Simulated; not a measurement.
```
Ti Si
1.0
     1.81618   -2.11762    0.00000
     1.81618    2.11762    0.00000
     0.00000    0.00000    3.80393
Ti Si
1 1
Cartesian
  1.8162 0.0000 0.0000
  0.1299 0.1299 2.0319
```

Space group P1; a structure from a database of computed crystals, not necessarily the ambient phase; changed on purpose from its base cell (all Si atoms moved +0.225 Å, as atom 2 along Cartesian [1 1 1]); not relaxed (largest force 1.4 eV/Å); computed pressure about 2 GPa in this cell; computed without spin polarisation.

These are results of an electronic-structure code, DFT PBE, scalar-relativistic, plane waves, PAW, not measurements.

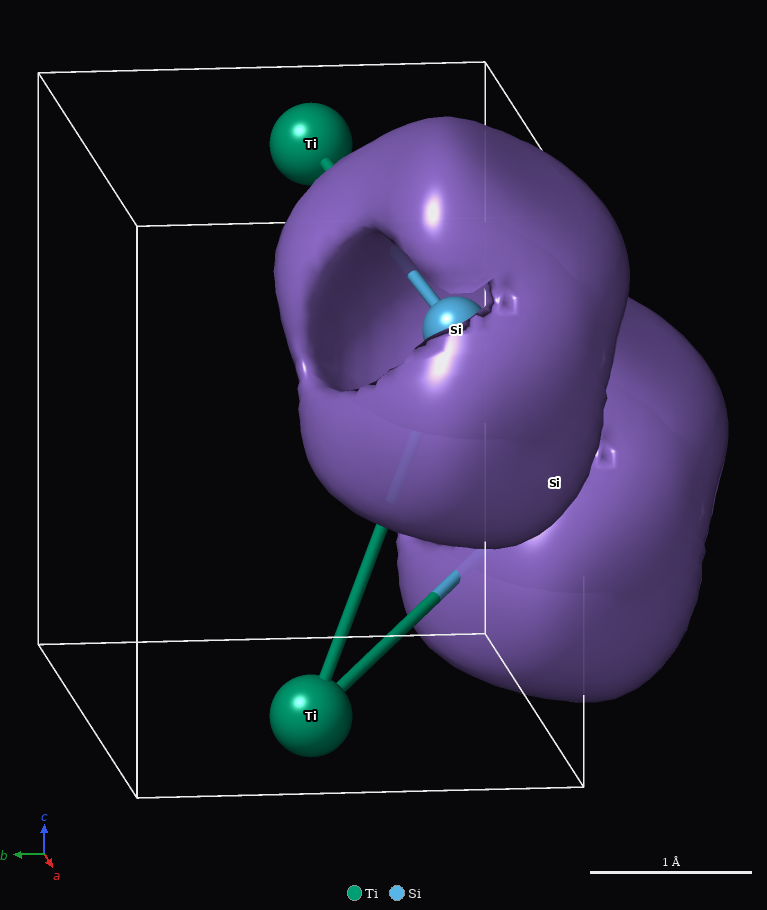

TiSi. Isosurface of the ELF at 0.65 (purple), seen at an oblique angle. Core shells and regions of very low density are left out. Sticks mark near contacts.

In a PAW calculation such maps are meaningful between the atoms, not at the nuclei.

Where are the electrons localised?

Answer. The ELF exceeds this value in one region wrapped around Si (its valence shell), counted in one cell of 2 atoms. Any copies at cell faces, edges or corners count once.

Values along some short contacts:
Ti–Si (2.45 Å): the ELF peaks at about 0.75 in the valence shell of Si, 0.9 Å from its nucleus, and is about 0.40 at the midpoint. Ti–Ti (2.79 Å): the ELF is about 0.30 at the midpoint.

Does the calculation make it a metal, or give it a gap?

Answer. It is metallic or semimetallic at this level of theory: no gap opens.

The PBE single point behind this (2 atoms in its input) took 92 s of wall time on one thread of Arm Neoverse V1, with a peak memory of 1.1 GiB. Command: `dft run input.yaml --threads 1 --pin off --max-ram 2560MiB --backend cpu --events-out ev --progress --plain --runs-dir out`. The host was shared, and the program was a development build.
